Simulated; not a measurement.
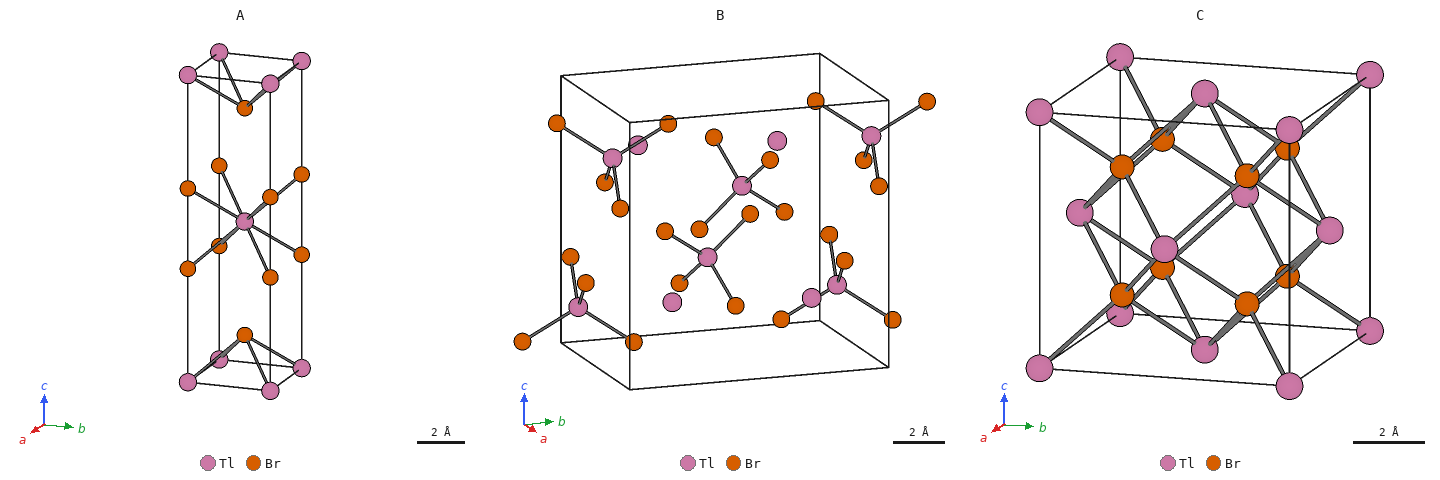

Three structures of TlBr₂, each relaxed to rest (conventional cells in solid outline, small ones repeated, each panel with its own scale). Method: DFT PBE, scalar-relativistic, plane waves, PAW, without spin polarisation.

### Give the type and space group of each panel.

A: 6 atoms a cell on a body-centred tetragonal lattice, I4/mmm; B: 24 atoms a cell on a primitive orthorhombic lattice, Pnna; C: fluorite (CaF₂ type), Fm-3m.

### Rank them by energy, lowest first.

B, then C (+240 meV/atom) and A (+256 meV/atom), energies at zero smearing.

### Collect the results in a table.

| panel | structure | E − E(lowest) (meV/atom) | volume (Å³/atom) | gap (eV) |
| --- | --- | --- | --- | --- |
| B | Pnna | 0 | 40.3 | 1.82 |
| C | Fm-3m | 240 | 34.1 | metal |
| A | I4/mmm | 256 | 32.5 | metal |

Some of these may be structure types tried for this composition rather than known phases, and the most stable form need not be among them. Gaps are taken on the k-mesh, the band path or extra points of each run.

Cost: 3 timed runs behind this (PBE cell relaxation; inputs of 3 to 24 atoms) took 11 s to 4.2 min of wall time each, on 1 to 4 threads of Intel Xeon 6975P-C (Granite Rapids) or Intel Xeon Platinum 8259CL (Skylake/Cascade Lake). The hosts were shared, and the program was a development build.
